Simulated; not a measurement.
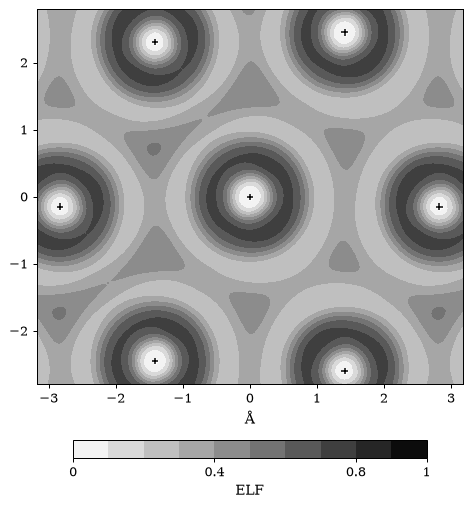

The electron localisation function on a plane through atoms (crosses mark nuclei in the plane).

Level of theory: DFT PBEsol, scalar-relativistic, plane waves, PAW.

Candidates:
A. W, a = 4.00 Å, b = 4.00 Å, c = 4.00 Å, α = 90.00°, β = 90.00°, γ = 90.00°. Space group Cmcm; not relaxed (largest force 0.7 eV/Å).
B. BaN2, a = 7.05 Å, b = 4.36 Å, c = 7.18 Å, α = 90.00°, β = 104.81°, γ = 90.00°. Space group C2/c.

**Which system is this?**

Candidate A: W on the (111) plane of the conventional cell, which holds W. W–W (2.70 Å): the ELF is about 0.40 at the midpoint. W–W (2.83 Å): the ELF is about 0.35 at the midpoint.

Timing: of two timed runs behind this (PBEsol single point), the shorter needed 17 s of wall time and the longer 2.9 min, on 1 to 2 threads of Arm Neoverse V2. Shared hosts; development build.
